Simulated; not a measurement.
Crystal: CoTe, a calculation's input that goes back to an entry of the Crystallography Open Database (an earlier step may have relaxed or displaced it).

Space group P6_3/mmc (No. 194). a = 3.911 Å, b = 3.911 Å, c = 5.299 Å, α = 90.00°, β = 90.00°, γ = 120.00°
```json
{"atom": "Co", "site": "2a", "symmetry": "-3m.", "x": "0.0000", "y": "0.0000", "z": "0.0000"}
{"atom": "Te", "site": "2c", "symmetry": "-6m2", "x": "0.3333", "y": "0.6667", "z": "0.2500"}
```

### What does its first Brillouin zone look like, and which path through it is standard?

It has a primitive hexagonal lattice (hP; extended symbol hP2). The zone is a hexagonal prism in its combinatorial type: 8 faces (6 with 4 edges, 2 with 6 edges), 18 edges, 12 vertices. Path: Γ–M–K–Γ–A–L–H–A | L–M | H–K.

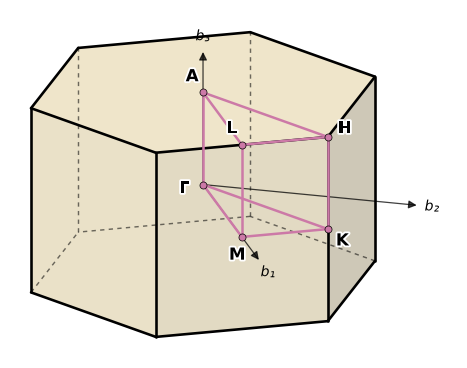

Labels and path follow the convention of Hinuma et al. (2017), as computed by seekpath; the arrows show the directions of the reciprocal primitive vectors b₁, b₂, b₃, in which coordinates are given; lengths include the factor 2π.

```
point   k₁   k₂   k₃  length of k (1/Å)
    Γ    0    0    0              0.000
    A    0    0  1/2              0.593
    K  1/3  1/3    0              1.071
    H  1/3  1/3  1/2              1.224
    M  1/2    0    0              0.928
    L  1/2    0  1/2              1.101
```

Timing: the PBE single point behind this (4 atoms in its input) needed 79 s on one thread (processor not recorded). The program was a development build.
